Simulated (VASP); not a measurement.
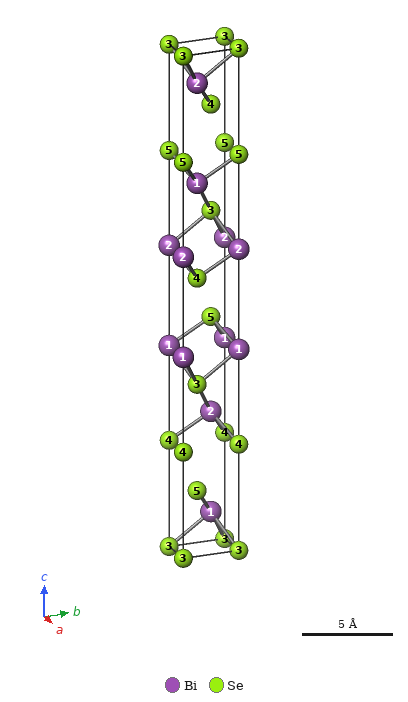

Fig. 1: The input geometry (ball-and-stick view of the cell 3 times as large as that of the calculation, set on its symmetry axes, seen slightly off an axis; atoms are numbered from 1 in the order of the input). An atom can appear more than once, as a periodic image. Near neighbours in the periodic cell (some may lie outside the picture): Bi has 6 Se at 2.86 to 3.06 Å; Se has 6 Bi at 3.06 Å; Se has 3 Bi at 2.86 Å.

# Electronic-structure run of Bi2Se3 (part 1 of 2)

- system: Bi2Se3 (R-3m, 5 atoms in the cell)
- method: Kohn-Sham DFT of a periodic cell, LDA, VASP PAW LDA potentials, recommended, no spin polarisation (VASP 6.6.1)

The structure derives from an entry of the Crystallography Open Database.

## INCAR
```
SYSTEM = Bi2Se3
  PREC = Accurate
  ENCUT = 520
  EDIFF = 1E-6
  ISMEAR = 0
  SIGMA = 0.03
  LREAL = .False.
  LASPH = .True.
  NELM = 80
  ALGO = Fast
  ISIF = 2
  LWAVE = .False.
  LCHARG = .False.
  GGA = CA
  KPAR = 2
```

## KPOINTS
```
Automatic mesh
0
Gamma
  9 9 8
  0 0 0
```

## KPOINTS_OPT
```
explicit points
258
Reciprocal
 0.0000000000  0.0000000000  0.0000000000 1
 0.0263157895  0.0000000000  0.0000000000 1
 0.0526315789  0.0000000000  0.0000000000 1
 0.0789473684  0.0000000000  0.0000000000 1
 0.1052631579  0.0000000000  0.0000000000 1
 0.1315789474  0.0000000000  0.0000000000 1
 0.1578947368  0.0000000000  0.0000000000 1
 0.1842105263  0.0000000000  0.0000000000 1
 0.2105263158  0.0000000000  0.0000000000 1
 0.2368421053  0.0000000000  0.0000000000 1
 0.2631578947  0.0000000000  0.0000000000 1
 0.2894736842  0.0000000000  0.0000000000 1
 0.3157894737  0.0000000000  0.0000000000 1
 0.3421052632  0.0000000000  0.0000000000 1
 0.3684210526  0.0000000000  0.0000000000 1
 0.3947368421  0.0000000000  0.0000000000 1
 0.4210526316  0.0000000000  0.0000000000 1
 0.4473684211  0.0000000000  0.0000000000 1
 0.4736842105  0.0000000000  0.0000000000 1
 0.5000000000  0.0000000000  0.0000000000 1
 0.5000000000  0.0000000000  0.0000000000 1
 0.5000000000  0.0093227649 -0.0093227649 1
 0.5000000000  0.0186455297 -0.0186455297 1
 0.5000000000  0.0279682946 -0.0279682946 1
 0.5000000000  0.0372910595 -0.0372910595 1
 0.5000000000  0.0466138243 -0.0466138243 1
 0.5000000000  0.0559365892 -0.0559365892 1
 0.5000000000  0.0652593541 -0.0652593541 1
 0.5000000000  0.0745821189 -0.0745821189 1
 0.5000000000  0.0839048838 -0.0839048838 1
 0.5000000000  0.0932276487 -0.0932276487 1
 0.5000000000  0.1025504136 -0.1025504136 1
 0.5000000000  0.1118731784 -0.1118731784 1
 0.5000000000  0.1211959433 -0.1211959433 1
 0.5000000000  0.1305187082 -0.1305187082 1
 0.5000000000  0.1398414730 -0.1398414730 1
 0.5000000000  0.1491642379 -0.1491642379 1
 0.5000000000  0.1584870028 -0.1584870028 1
 0.5000000000  0.1678097676 -0.1678097676 1
 0.5000000000  0.1771325325 -0.1771325325 1
 0.8228674675  0.5000000000  0.1771325325 1
 0.8058744429  0.5000000000  0.1941255571 1
 0.7888814183  0.5000000000  0.2111185817 1
 0.7718883937  0.5000000000  0.2281116063 1
 0.7548953691  0.5000000000  0.2451046309 1
 0.7379023445  0.5000000000  0.2620976555 1
 0.7209093199  0.5000000000  0.2790906801 1
 0.7039162953  0.5000000000  0.2960837047 1
 0.6869232707  0.5000000000  0.3130767293 1
 0.6699302461  0.5000000000  0.3300697539 1
 0.6529372214  0.5000000000  0.3470627786 1
 0.6359441968  0.5000000000  0.3640558032 1
 0.6189511722  0.5000000000  0.3810488278 1
 0.6019581476  0.5000000000  0.3980418524 1
 0.5849651230  0.5000000000  0.4150348770 1
 0.5679720984  0.5000000000  0.4320279016 1
 0.5509790738  0.5000000000  0.4490209262 1
 0.5339860492  0.5000000000  0.4660139508 1
 0.5169930246  0.5000000000  0.4830069754 1
 0.5000000000  0.5000000000  0.5000000000 1
 0.5000000000  0.5000000000  0.5000000000 1
 0.4736842105  0.4736842105  0.4736842105 1
 0.4473684211  0.4473684211  0.4473684211 1
 0.4210526316  0.4210526316  0.4210526316 1
 0.3947368421  0.3947368421  0.3947368421 1
 0.3684210526  0.3684210526  0.3684210526 1
 0.3421052632  0.3421052632  0.3421052632 1
 0.3157894737  0.3157894737  0.3157894737 1
 0.2894736842  0.2894736842  0.2894736842 1
 0.2631578947  0.2631578947  0.2631578947 1
 0.2368421053  0.2368421053  0.2368421053 1
 0.2105263158  0.2105263158  0.2105263158 1
 0.1842105263  0.1842105263  0.1842105263 1
 0.1578947368  0.1578947368  0.1578947368 1
 0.1315789474  0.1315789474  0.1315789474 1
 0.1052631579  0.1052631579  0.1052631579 1
 0.0789473684  0.0789473684  0.0789473684 1
 0.0526315789  0.0526315789  0.0526315789 1
 0.0263157895  0.0263157895  0.0263157895 1
 0.0000000000  0.0000000000  0.0000000000 1
 0.0000000000  0.0000000000  0.0000000000 1
 0.0178192772  0.0000000000 -0.0178192772 1
 0.0356385543  0.0000000000 -0.0356385543 1
 0.0534578315  0.0000000000 -0.0534578315 1
 0.0712771087  0.0000000000 -0.0712771087 1
 0.0890963859  0.0000000000 -0.0890963859 1
 0.1069156630  0.0000000000 -0.1069156630 1
 0.1247349402  0.0000000000 -0.1247349402 1
 0.1425542174  0.0000000000 -0.1425542174 1
 0.1603734946  0.0000000000 -0.1603734946 1
 0.1781927717  0.0000000000 -0.1781927717 1
 0.1960120489  0.0000000000 -0.1960120489 1
 0.2138313261  0.0000000000 -0.2138313261 1
 0.2316506033  0.0000000000 -0.2316506033 1
 0.2494698804  0.0000000000 -0.2494698804 1
 0.2672891576  0.0000000000 -0.2672891576 1
 0.2851084348  0.0000000000 -0.2851084348 1
 0.3029277120  0.0000000000 -0.3029277120 1
 0.3207469891  0.0000000000 -0.3207469891 1
 0.3385662663  0.0000000000 -0.3385662663 1
 0.6614337337  0.3385662663  0.0000000000 1
 0.6529372214  0.3470627786  0.0000000000 1
 0.6444407091  0.3555592909  0.0000000000 1
 0.6359441968  0.3640558032  0.0000000000 1
 0.6274476845  0.3725523155  0.0000000000 1
 0.6189511722  0.3810488278  0.0000000000 1
 0.6104546599  0.3895453401  0.0000000000 1
 0.6019581476  0.3980418524  0.0000000000 1
 0.5934616353  0.4065383647  0.0000000000 1
 0.5849651230  0.4150348770  0.0000000000 1
 0.5764686107  0.4235313893  0.0000000000 1
 0.5679720984  0.4320279016  0.0000000000 1
 0.5594755861  0.4405244139  0.0000000000 1
 0.5509790738  0.4490209262  0.0000000000 1
 0.5424825615  0.4575174385  0.0000000000 1
 0.5339860492  0.4660139508  0.0000000000 1
 0.5254895369  0.4745104631  0.0000000000 1
 0.5169930246  0.4830069754  0.0000000000 1
 0.5084965123  0.4915034877  0.0000000000 1
 0.5000000000  0.5000000000  0.0000000000 1
 0.5000000000  0.5000000000  0.0000000000 1
 0.5084965123  0.5084965123  0.0093227649 1
 0.5169930246  0.5169930246  0.0186455297 1
 0.5254895369  0.5254895369  0.0279682946 1
 0.5339860492  0.5339860492  0.0372910595 1
 0.5424825615  0.5424825615  0.0466138243 1
 0.5509790738  0.5509790738  0.0559365892 1
 0.5594755861  0.5594755861  0.0652593541 1
 0.5679720984  0.5679720984  0.0745821189 1
 0.5764686107  0.5764686107  0.0839048838 1
 0.5849651230  0.5849651230  0.0932276487 1
 0.5934616353  0.5934616353  0.1025504136 1
 0.6019581476  0.6019581476  0.1118731784 1
 0.6104546599  0.6104546599  0.1211959433 1
 0.6189511722  0.6189511722  0.1305187082 1
 0.6274476845  0.6274476845  0.1398414730 1
 0.6359441968  0.6359441968  0.1491642379 1
 0.6444407091  0.6444407091  0.1584870028 1
 0.6529372214  0.6529372214  0.1678097676 1
 0.6614337337  0.6614337337  0.1771325325 1
 0.6614337337  0.6614337337  0.1771325325 1
 0.6529372214  0.6529372214  0.1941255571 1
 0.6444407091  0.6444407091  0.2111185817 1
 0.6359441968  0.6359441968  0.2281116063 1
 0.6274476845  0.6274476845  0.2451046309 1
 0.6189511722  0.6189511722  0.2620976555 1
 0.6104546599  0.6104546599  0.2790906801 1
 0.6019581476  0.6019581476  0.2960837047 1
 0.5934616353  0.5934616353  0.3130767293 1
 0.5849651230  0.5849651230  0.3300697539 1
 0.5764686107  0.5764686107  0.3470627786 1
 0.5679720984  0.5679720984  0.3640558032 1
 0.5594755861  0.5594755861  0.3810488278 1
 0.5509790738  0.5509790738  0.3980418524 1
 0.5424825615  0.5424825615  0.4150348770 1
 0.5339860492  0.5339860492  0.4320279016 1
 0.5254895369  0.5254895369  0.4490209262 1
 0.5169930246  0.5169930246  0.4660139508 1
 0.5084965123  0.5084965123  0.4830069754 1
 0.5000000000  0.5000000000  0.5000000000 1
 0.5000000000  0.0000000000  0.0000000000 1
 0.5169930246  0.0178192772  0.0178192772 1
 0.5339860492  0.0356385543  0.0356385543 1
 0.5509790738  0.0534578315  0.0534578315 1
 0.5679720984  0.0712771087  0.0712771087 1
 0.5849651230  0.0890963859  0.0890963859 1
 0.6019581476  0.1069156630  0.1069156630 1
 0.6189511722  0.1247349402  0.1247349402 1
 0.6359441968  0.1425542174  0.1425542174 1
 0.6529372214  0.1603734946  0.1603734946 1
 0.6699302461  0.1781927717  0.1781927717 1
 0.6869232707  0.1960120489  0.1960120489 1
 0.7039162953  0.2138313261  0.2138313261 1
 0.7209093199  0.2316506033  0.2316506033 1
 0.7379023445  0.2494698804  0.2494698804 1
 0.7548953691  0.2672891576  0.2672891576 1
 0.7718883937  0.2851084348  0.2851084348 1
 0.7888814183  0.3029277120  0.3029277120 1
 0.8058744429  0.3207469891  0.3207469891 1
 0.8228674675  0.3385662663  0.3385662663 1
 0.0000000000  0.0000000000  0.0000000000 1
 0.0039562700 -0.0039562700  0.0000000000 1
-0.0039562700  0.0039562700  0.0000000000 1
 0.0115391300 -0.0115391300  0.0000000000 1
-0.0115391300  0.0115391300  0.0000000000 1
 0.0022841600  0.0022841600 -0.0045683100 1
-0.0022841600 -0.0022841600  0.0045683100 1
 0.0066621200  0.0066621200 -0.0133242400 1
-0.0066621200 -0.0066621200  0.0133242400 1
 0.0182302400  0.0182302400  0.0182302400 1
-0.0182302400 -0.0182302400 -0.0182302400 1
 0.0531715400  0.0531715400  0.0531715400 1
-0.0531715400 -0.0531715400 -0.0531715400 1
 0.8228674700  0.5000000000  0.1771325300 1
 0.8268237400  0.4960437300  0.1771325300 1
 0.8189111900  0.5039562700  0.1771325300 1
 0.8344066000  0.4884608700  0.1771325300 1
 0.8113283400  0.5115391300  0.1771325300 1
 0.8251516200  0.5022841600  0.1725642200 1
 0.8205833100  0.4977158400  0.1817008400 1
 0.8295295900  0.5066621200  0.1638082900 1
 0.8162053500  0.4933378800  0.1904567700 1
 0.8410977100  0.5182302400  0.1953627800 1
 0.8046372200  0.4817697600  0.1589022900 1
 0.8760390100  0.5531715400  0.2303040800 1
 0.7696959200  0.4468284600  0.1239609900 1
 0.5000000000  0.1771325300 -0.1771325300 1
 0.5039562700  0.1731762600 -0.1771325300 1
 0.4960437300  0.1810888100 -0.1771325300 1
 0.5115391300  0.1655934000 -0.1771325300 1
 0.4884608700  0.1886716600 -0.1771325300 1
 0.5022841600  0.1794166900 -0.1817008400 1
 0.4977158400  0.1748483800 -0.1725642200 1
 0.5066621200  0.1837946500 -0.1904567700 1
 0.4933378800  0.1704704100 -0.1638082900 1
 0.5182302400  0.1953627800 -0.1589022900 1
 0.4817697600  0.1589022900 -0.1953627800 1
 0.5531715400  0.2303040800 -0.1239609900 1
 0.4468284600  0.1239609900 -0.2303040800 1
 0.5000000000  0.5000000000  0.0000000000 1
 0.5039562700  0.4960437300  0.0000000000 1
 0.4960437300  0.5039562700  0.0000000000 1
 0.5115391300  0.4884608700  0.0000000000 1
 0.4884608700  0.5115391300  0.0000000000 1
 0.5022841600  0.5022841600 -0.0045683100 1
 0.4977158400  0.4977158400  0.0045683100 1
 0.5066621200  0.5066621200 -0.0133242400 1
 0.4933378800  0.4933378800  0.0133242400 1
 0.5182302400  0.5182302400  0.0182302400 1
 0.4817697600  0.4817697600 -0.0182302400 1
 0.5531715400  0.5531715400  0.0531715400 1
 0.4468284600  0.4468284600 -0.0531715400 1
 0.5000000000  0.0000000000  0.0000000000 1
 0.5039562700 -0.0039562700  0.0000000000 1
 0.4960437300  0.0039562700  0.0000000000 1
 0.5115391300 -0.0115391300  0.0000000000 1
 0.4884608700  0.0115391300  0.0000000000 1
 0.5022841600  0.0022841600 -0.0045683100 1
 0.4977158400 -0.0022841600  0.0045683100 1
 0.5066621200  0.0066621200 -0.0133242400 1
 0.4933378800 -0.0066621200  0.0133242400 1
 0.5182302400  0.0182302400  0.0182302400 1
 0.4817697600 -0.0182302400 -0.0182302400 1
 0.5531715400  0.0531715400  0.0531715400 1
 0.4468284600 -0.0531715400 -0.0531715400 1
 0.8228674700  0.3385662700  0.3385662700 1
 0.8268237400  0.3346099900  0.3385662700 1
 0.8189111900  0.3425225400  0.3385662700 1
 0.8344066000  0.3270271400  0.3385662700 1
 0.8113283400  0.3501054000  0.3385662700 1
 0.8251516200  0.3408504200  0.3339979600 1
 0.8205833100  0.3362821100  0.3431345800 1
 0.8295295900  0.3452283900  0.3252420300 1
 0.8162053500  0.3319041500  0.3518905100 1
 0.8410977100  0.3567965100  0.3567965100 1
 0.8046372200  0.3203360200  0.3203360200 1
 0.8760390100  0.3917378100  0.3917378100 1
 0.7696959200  0.2853947200  0.2853947200 1
```

## POSCAR
```
Bi2Se3                                  
1.0
    2.0657032239      1.1926343123      9.5275858700
   -2.0657032239      1.1926343123      9.5275858700
    0.0000000000     -2.3852686248      9.5275858700
  Bi              Se            
     2     3
Direct
     0.4002905472867084    0.4002905472867084    0.4002905472867084
     0.5997094527132916    0.5997094527132916    0.5997094527132916
     0.0000000000000000    0.0000000000000000    0.0000000000000000
     0.2114513455103761    0.2114513455103761    0.2114513455103761
     0.7885486544896239    0.7885486544896239    0.7885486544896239
```

Command:
```bash
cat potpaw_LDA.64/Bi_d/POTCAR potpaw_LDA.64/Se/POTCAR > POTCAR
mpirun -np 2 vasp_std > vasp.out
```

## OSZICAR
```
N       E                     dE             d eps       ncg     rms          rms(c)
DAV:   1     0.473463797074E+03    0.47346E+03   -0.23245E+04 10360   0.178E+03
DAV:   2     0.355152555262E+02   -0.43795E+03   -0.42724E+03 10852   0.447E+02
DAV:   3    -0.213734280324E+02   -0.56889E+02   -0.53955E+02 13508   0.166E+02
DAV:   4    -0.240773117009E+02   -0.27039E+01   -0.26648E+01 11896   0.355E+01
DAV:   5    -0.242002239670E+02   -0.12291E+00   -0.12258E+00 14680   0.772E+00    0.527E+00
RMM:   6    -0.234038191851E+02    0.79640E+00   -0.18549E+00 12335   0.571E+00    0.309E+00
RMM:   7    -0.234206891679E+02   -0.16870E-01   -0.77168E-01 14809   0.316E+00    0.174E+00
RMM:   8    -0.234100986937E+02    0.10590E-01   -0.10101E-01 12583   0.201E+00    0.424E-01
RMM:   9    -0.234065633621E+02    0.35353E-02   -0.18732E-02 13524   0.106E+00    0.674E-02
RMM:  10    -0.234072566209E+02   -0.69326E-03   -0.76379E-03 15232   0.469E-01    0.461E-02
RMM:  11    -0.234073120190E+02   -0.55398E-04   -0.93447E-04 16489   0.202E-01    0.179E-02
RMM:  12    -0.234073326172E+02   -0.20598E-04   -0.25329E-04 15645   0.683E-02    0.141E-02
RMM:  13    -0.234073332991E+02   -0.68194E-06   -0.44068E-05 13358   0.359E-02    0.519E-03
RMM:  14    -0.234073332435E+02    0.55597E-07   -0.14517E-05 12208   0.212E-02    0.149E-03
RMM:  15    -0.234073335211E+02   -0.27761E-06   -0.35667E-06  8748   0.121E-02
   1 F= -.23407334E+02 E0= -.23407326E+02  d E =-.157280E-04
       N       E                     dE             ncg
DAV:   1     0.201040353907E+05   -0.15971E+06    10368
DAV:   2    -0.606584883220E+05   -0.80763E+05    10804
DAV:   3    -0.711624854877E+05   -0.10504E+05    13460
DAV:   4    -0.717101350337E+05   -0.54765E+03    11736
DAV:   5    -0.717385349544E+05   -0.28400E+02    14884
DAV:   6    -0.717390319970E+05   -0.49704E+00    13416
DAV:   7    -0.717390522536E+05   -0.20257E-01    15088
DAV:   8    -0.717390527608E+05   -0.50718E-03    12956
DAV:   9    -0.717390527892E+05   -0.28385E-04     8096
DAV:  10    -0.717390527922E+05   -0.29786E-05     7216
DAV:  11    -0.717390527931E+05   -0.87488E-06     7156
       N       E                     dE             ncg
DAV:   1     0.125888240239E+06   -0.89493E+05     4088
DAV:   2     0.936535011782E+05   -0.32235E+05     4376
DAV:   3     0.897500347654E+05   -0.39035E+04     5104
DAV:   4     0.895581200988E+05   -0.19191E+03     4704
DAV:   5     0.895489464669E+05   -0.91736E+01     5732
DAV:   6     0.895487567596E+05   -0.18971E+00     5372
DAV:   7     0.895487510467E+05   -0.57129E-02     5876
DAV:   8     0.895487509519E+05   -0.94808E-04     5032
DAV:   9     0.895487509483E+05   -0.35864E-05     3004
DAV:  10     0.895487509478E+05   -0.55740E-06     2864
```

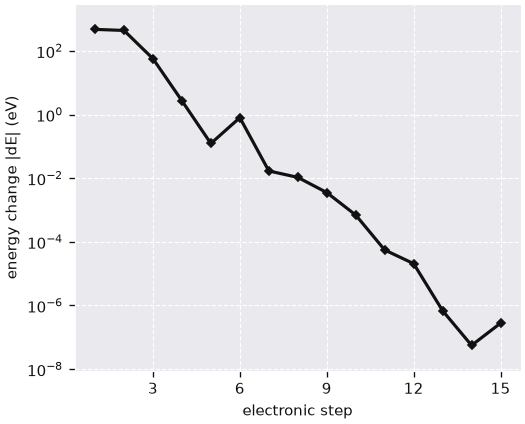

Fig. 2: Convergence of the self-consistent field: energy change |dE| against the electronic step. It takes 15 electronic steps. The density is held fixed in the first few steps, and dE rises again when its update begins.

## Parts of OUTCAR
```
SYSTEM = Bi2Se3
   PREC = Accurate
   ENCUT = 520
   EDIFF = 1E-6
   ISMEAR = 0
   LREAL = .False.
   LASPH = .True.
   NELM = 80
   ISIF = 2
   GGA = CA

 ion  position               nearest neighbor table
   1  0.400  0.400  0.400-   5 2.86   5 2.86   5 2.86   3 3.06   3 3.06   3 3.06
   2  0.600  0.600  0.600-   4 2.86   4 2.86   4 2.86   3 3.06   3 3.06   3 3.06
   3  0.000  0.000  0.000-   2 3.06   1 3.06   2 3.06   2 3.06   1 3.06   1 3.06
   4  0.211  0.211  0.211-   2 2.86   2 2.86   2 2.86
   5  0.789  0.789  0.789-   1 2.86   1 2.86   1 2.86

  LATTYP: Found a trigonal (rhomboedric) cell.
 ALAT       =     9.8216291379
 COS(alpha) =     0.9115294377

  Lattice vectors:

 A1 = (   2.0657032239,   1.1926343123,   9.5275858700)
 A2 = (  -2.0657032239,   1.1926343123,   9.5275858700)
 A3 = (   0.0000000000,  -2.3852686248,   9.5275858700)

Analysis of symmetry for initial positions (statically):
=====================================================================
 Subroutine PRICEL returns:
 Original cell was already a primitive cell.

 Routine SETGRP: Setting up the symmetry group for a
 trigonal (rhombohedral) supercell.

 Subroutine GETGRP returns: Found 12 space group operations
 (whereof 12 operations were pure point group operations)
 out of a pool of 12 trial point group operations.

The static configuration has the point symmetry D_3d.

Analysis of symmetry for dynamics (positions and initial velocities):
=====================================================================
 Subroutine PRICEL returns:
 Original cell was already a primitive cell.

 Routine SETGRP: Setting up the symmetry group for a
 trigonal (rhombohedral) supercell.

 Subroutine GETGRP returns: Found 12 space group operations
 (whereof 12 operations were pure point group operations)
 out of a pool of 12 trial point group operations.

The dynamic configuration has the point symmetry D_3d.

 Subroutine INISYM returns: Found 12 space group operations
 (whereof 12 operations are pure point group operations),
 and found     1 'primitive' translations

----------------------------------------------------------------------------------------

                                     Primitive cell

  volume of cell :     140.8346

  direct lattice vectors                    reciprocal lattice vectors
     2.065703224  1.192634312  9.527585870     0.242048322  0.139746664  0.034986127
    -2.065703224  1.192634312  9.527585870    -0.242048322  0.139746664  0.034986127
     0.000000000 -2.385268625  9.527585870     0.000000000 -0.279493328  0.034986127

  length of vectors
     9.821629138  9.821629138  9.821629138     0.281674546  0.281674546  0.281674546

  position of ions in fractional coordinates (direct lattice)
     0.400290547  0.400290547  0.400290547
     0.599709453  0.599709453  0.599709453
     0.000000000  0.000000000  0.000000000
     0.211451346  0.211451346  0.211451346
     0.788548654  0.788548654  0.788548654
```

Run time: the LDA band structure behind this (5 atoms in its input) took 54 min of wall time on 2 MPI ranks of AMD EPYC 9R45 (Zen 5). The host was shared with other jobs, which can slow a run.
